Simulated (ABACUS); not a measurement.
# ErS: 7 runs along one coordinate

System: ErS (Fm-3m, 2 atoms in the cell).
Method: Kohn-Sham DFT of a periodic cell, PBE, PseudoDojo NC SR 0.4.1 PBE standard, lanthanides 3+ (f in core), spin-polarised (ABACUS 3.10.1).

The 7 runs differ only in the geometry, by an even scaling of the cell at fixed fractional positions. The structure derives from an entry of the Crystallography Open Database.

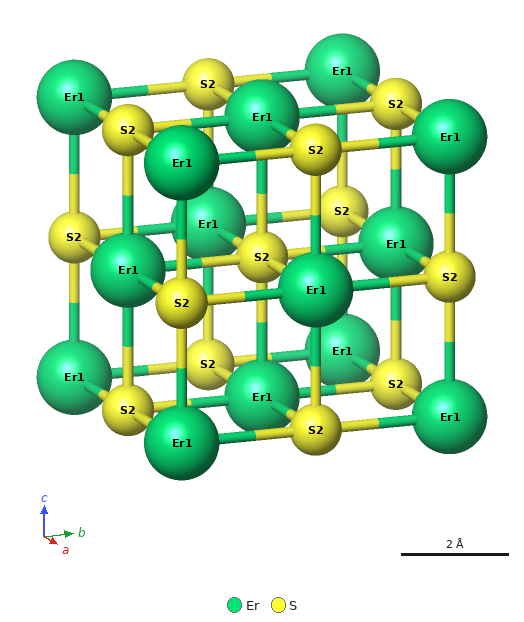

Figure 1. The structure of run 4 (ball-and-stick view of the cell 4 times as large as that of the calculation, set on its symmetry axes, seen slightly off an axis; atoms are numbered from 1 in the order of the input).

**Input file of run 4**
```
INPUT_PARAMETERS
suffix              ErS
calculation         scf
basis_type          pw
pseudo_dir          ./
symmetry            1
dft_functional      pbe
ecutwfc             57
pseudo_rcut         10
nspin               2
nbands              13
ks_solver           dav
smearing_method     fd
smearing_sigma      0.00367493
scf_thr             1e-08
scf_nmax            100
mixing_type         broyden
mixing_beta         0.4
cal_force           1
cal_stress          1
kpar                4
```

**File STRU of run 4**
```
ATOMIC_SPECIES
Er 167.2590 Er.upf
S 32.0600 S.upf

LATTICE_CONSTANT
1.8897261246

LATTICE_VECTORS
0.0000000000 2.7210000000 2.7210000000
2.7210000000 0.0000000000 2.7210000000
2.7210000000 2.7210000000 0.0000000000

ATOMIC_POSITIONS
Direct

Er
0.0
1
0.0000000000 0.0000000000 0.0000000000 1 1 1 mag 0

S
0.0
1
0.5000000000 0.5000000000 0.5000000000 1 1 1 mag 0
```

**File KPT of run 4**
```
K_POINTS
0
Gamma
8 8 8 0 0 0
```

Command:
```bash
OMP_NUM_THREADS=1 mpirun -np 4 abacus > log
```

Run 5 differs from it as follows:
```diff
-0.0000000000 2.7210000000 2.7210000000
-2.7210000000 0.0000000000 2.7210000000
-2.7210000000 2.7210000000 0.0000000000
+0.0000000000 2.7390203927 2.7390203927
+2.7390203927 0.0000000000 2.7390203927
+2.7390203927 2.7390203927 0.0000000000
```

**Results, with one run withheld**

```csv
run,volume per atom (Å³),"free energy per atom, from the lowest run given (meV)",pressure (GPa)
1,18.937,28.25,7.53
2,19.340,12.69,4.86
3,19.743,3.49,2.47
4,20.146,0.00,0.32
5,20.549,?,?
6,20.952,7.90,−3.35
7,21.355,18.30,−4.91
```

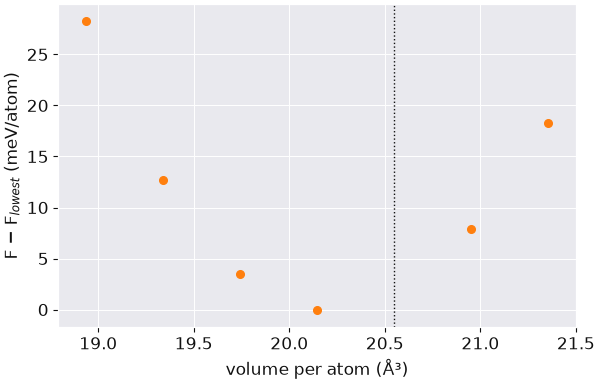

Figure 2. Free energy per atom of the runs given; the dotted line marks run 5.

Estimate the energy of run 5 from the others.

A cubic polynomial in V^(−2/3) (the Birch–Murnaghan form), fitted to the 6 runs given, misses them by under 0.01 meV per atom. With x = V^(−2/3) − 0.13550 Å⁻², it reads F = 0.35144 + 1146.8 x + 7.8711e+05 x² + 1.0382e+06 x³ (meV per atom). At run 5 it gives 1.64 meV per atom, and the run itself gives 1.64. The slope of the fit gives a pressure −dF/dV of −1.60 GPa there, and the run prints −1.62 GPa. The fit has its minimum at 20.212 Å³ per atom, where V d²F/dV² gives 100 GPa: the bulk modulus at this level, since symmetry fixes the shape and the positions.

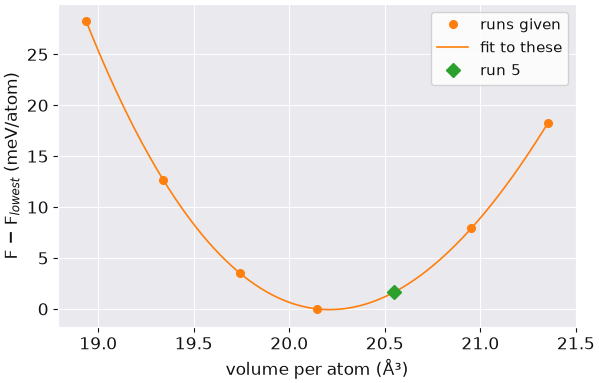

Figure 3. The fit and the withheld run.

**Some lines of the output (run 5)**
```
[...]
 E_Fermi        0.9256042622         12.5934920597
 E_Fermi        0.9286624596         12.6351009687
 E_Fermi        0.9285819357         12.6340053851
 E_Fermi        0.9290188823         12.6399503485
 E_Fermi        0.9299600042         12.6527549696
 E_Fermi        0.9302222364         12.6563228214
 E_Fermi        0.9302917786         12.6572689919
 E_Fermi        0.9303362829         12.6578745031
 E_KS(sigma->0) -112.6473084036      -1532.6452586522
 E_Fermi        0.9303447629         12.6579898793
 final etot is -1532.6495626 eV
 EFERMI = 12.657989879 eV
 TOTAL-PRESSURE: -16.160708 KBAR
 !FINAL_ETOT_IS -1532.6495625824634317 eV
```

Notes: Points of doubt noted for this run: f electrons in core.

Timing: 7 timed runs behind this (PBE equation of state; inputs of 2 atoms) took 7.9 to 8.4 s of wall time each (median 8.2 s), on 4 MPI ranks of AMD EPYC 7B13 (Zen 3). The hosts were shared with other jobs.
